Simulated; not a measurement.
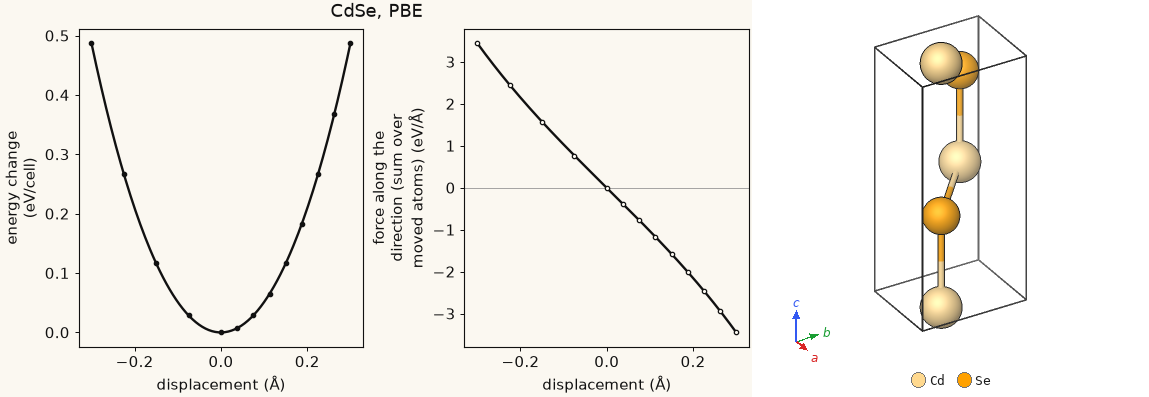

The figure shows the energy change and force along the direction (sum over moved atoms) against displacement for CdSe, space group P6_3mc (No. 186). The cell is drawn beside the plot.

Starting cell:
```yaml
crystal:
  lattice:
    - [4.29850, 0.00000, 0.00000]
    - [-2.14925, 3.72261, 0.00000]
    - [0.00000, 0.00000, 7.01520]
  atoms:
    - { symbol: Cd, position: [0.66667, 0.33333, 0.00000] }
    - { symbol: Cd, position: [0.33333, 0.66667, 0.50000] }
    - { symbol: Se, position: [0.66667, 0.33333, 0.37500] }
    - { symbol: Se, position: [0.33333, 0.66667, 0.87500] }
```

Calculation: all atoms of one element of a crystal moved along a line, all else fixed, by plane-wave density functional theory with PAW datasets, free energies less that of the undisturbed cell; scalar-relativistic. Level: PBE, no spin polarisation.

```json
{"setting": "wave cutoff", "value": "420 eV"}
{"setting": "k mesh", "value": "6×6×4"}
{"setting": "occupations", "value": "Gaussian"}
{"setting": "smearing width", "value": "0.05 eV"}
{"setting": "k shift", "value": "(0, 0, 0) (mesh steps)"}
{"setting": "start", "value": "as given"}
{"setting": "moved element", "value": "Se"}
{"setting": "direction", "value": "(0.7071, -0.7071, 0) (Cartesian unit vector)"}
```

The points at displacement −0.225, −0.075, 0.15 and 0.3 follow from computed ones by symmetry.

Question: Is the given structure stable along this path?

Answer: Yes: the energy rises on both sides of the starting structure, which is therefore a minimum along this path.

Question: What does the force along the direction (sum over moved atoms) do across the range?

Answer: It falls from 3.45 eV/Å at displacement −0.3000 Å to −3.45 eV/Å at 0.3000 Å, and changes sign near 0.000 Å.

Caveats: reference crystal is not relaxed.

The computed values:

```json
{"displacement (Å)": "-0.3000", "energy change (eV/cell)": "0.4874", "force along the direction (sum over moved atoms) (eV/Å)": "3.45"}
{"displacement (Å)": "-0.2250", "energy change (eV/cell)": "0.2669", "force along the direction (sum over moved atoms) (eV/Å)": "2.45"}
{"displacement (Å)": "-0.1500", "energy change (eV/cell)": "0.1163", "force along the direction (sum over moved atoms) (eV/Å)": "1.58"}
{"displacement (Å)": "-0.0750", "energy change (eV/cell)": "0.0287", "force along the direction (sum over moved atoms) (eV/Å)": "0.77"}
{"displacement (Å)": "0.0000", "energy change (eV/cell)": "0.0000", "force along the direction (sum over moved atoms) (eV/Å)": "0.00"}
{"displacement (Å)": "0.0375", "energy change (eV/cell)": "0.0072", "force along the direction (sum over moved atoms) (eV/Å)": "-0.38"}
{"displacement (Å)": "0.0750", "energy change (eV/cell)": "0.0287", "force along the direction (sum over moved atoms) (eV/Å)": "-0.77"}
{"displacement (Å)": "0.1125", "energy change (eV/cell)": "0.0650", "force along the direction (sum over moved atoms) (eV/Å)": "-1.17"}
{"displacement (Å)": "0.1500", "energy change (eV/cell)": "0.1163", "force along the direction (sum over moved atoms) (eV/Å)": "-1.58"}
{"displacement (Å)": "0.1875", "energy change (eV/cell)": "0.1834", "force along the direction (sum over moved atoms) (eV/Å)": "-2.00"}
{"displacement (Å)": "0.2250", "energy change (eV/cell)": "0.2669", "force along the direction (sum over moved atoms) (eV/Å)": "-2.45"}
{"displacement (Å)": "0.2625", "energy change (eV/cell)": "0.3679", "force along the direction (sum over moved atoms) (eV/Å)": "-2.93"}
{"displacement (Å)": "0.3000", "energy change (eV/cell)": "0.4874", "force along the direction (sum over moved atoms) (eV/Å)": "-3.45"}
```

Timing: 9 of the runs behind this (PBE single point; inputs of 4 atoms) took 11 to 31 s of wall time each (median 30 s), on one thread of Arm Neoverse V1. Launch command: `dft run input.yaml --threads 1 --pin off --max-ram 2560MiB --backend cpu --events-out ev --progress --plain --runs-dir out`. The hosts were shared, so the times are rough. The program was a development build.
